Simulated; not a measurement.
System: MgGe2.

```
Ge Mg
1.0
    -0.01850   -3.69969    0.00000
     5.51224   -1.82224    0.00000
     2.29461   -1.83833    6.00777
Ge Mg
4 2
Direct
  0.47077 0.76485 0.29362
  0.52923 0.23515 0.70638
  0.11961 0.77534 0.98544
  0.88039 0.22466 0.01456
  0.18471 0.28132 0.34925
  0.81529 0.71868 0.65075
```

Space group P-1; a cell that goes back to a database of computed crystals (as listed there, or changed since), not necessarily the ambient phase; computed pressure about −3 GPa in this cell.

Method: Kohn-Sham DFT of a periodic cell, PBEsol, built-in PAW.

### What will maps of the valence pseudo-density and electron localisation function show?

Mg–Ge (2.89 Å): the density is about 0.17 e/Å³ at the midpoint, with its minimum of 0.13 e/Å³ about 1.1 Å from Mg; the ELF peaks at about 0.65 in the valence shell of Ge, 1.3 Å from its nucleus, and is about 0.60 at the midpoint.
Ge–Ge (2.69 Å): the density is about 0.32 e/Å³ at the midpoint; the ELF reaches about 0.55 near the midpoint.

### Does the calculation make it a metal, or give it a gap?

It is gapless in this calculation (a metal or semimetal).

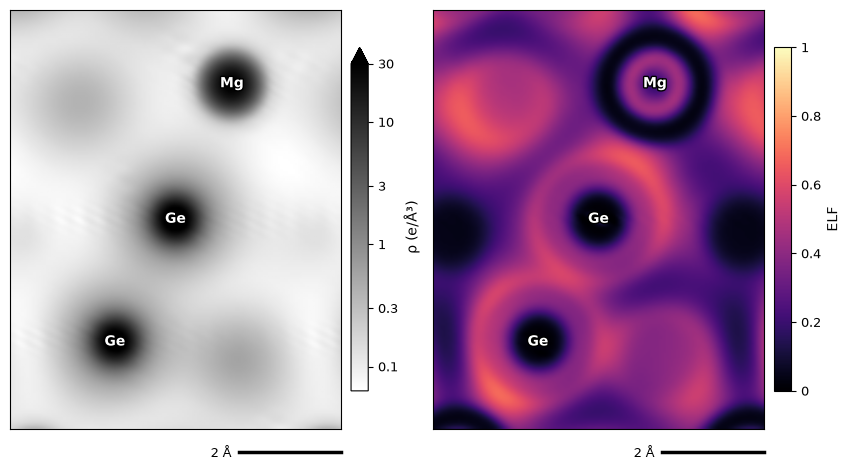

Computed valence pseudo-density and electron localisation function on the (101̄) plane of the conventional cell, in this order. Atoms just off the plane (Ge, 0.9 Å away) can leave unmarked features too.

Timing: the PBEsol band structure behind this (6 atoms in its input) took 26 s of wall time on 2 threads of Intel Xeon Platinum 8259CL (Skylake/Cascade Lake), with a peak memory of 0.82 GiB. Command: `dft run input.yaml --threads 2 --pin off --max-ram 5632MiB --backend cpu --events-out ev --progress --plain --runs-dir out`. The host was shared, so the time is rough. The program was a development build.
